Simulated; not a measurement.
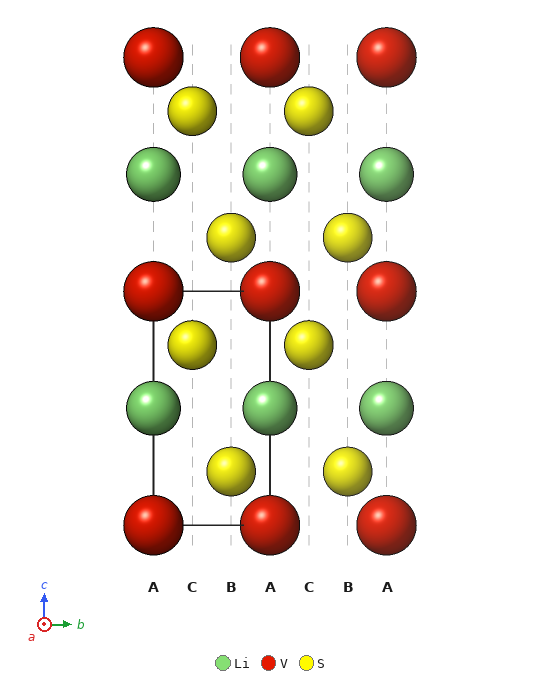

The picture looks along a close-packed row of the hexagonal mesh; c points upwards. The dashed lines mark the three columns A (0, 0), B (1/3, 2/3) and C (2/3, 1/3). The sequence starts with the first layer at or above the cell's origin.

LiVS₂: the end point of a relaxation with DFT PBE, scalar-relativistic, plane waves, PAW.

> Give the sequence of layers in one repeat, with element and column.

V(A) – S(B) – Li(A) – S(C) (four layers in 6.05 Å).

> How are the S layers alone stacked?

S layers alone: BC, the hexagonal close-packed type.

> Which positions between or in the S layers do the other atoms fill?

Li: one octahedral site; V: one octahedral site in each hexagonal cell.

> What short polytype symbol fits?

Polytype symbol O1, Delmas's symbol (site of Li and number of slabs in the repeat).

Cost: the PBE cell relaxation behind this (4 atoms in its input) needed 2.5 min of wall time on one thread of Arm Neoverse V2. The host was shared with other jobs. The program was a development build.
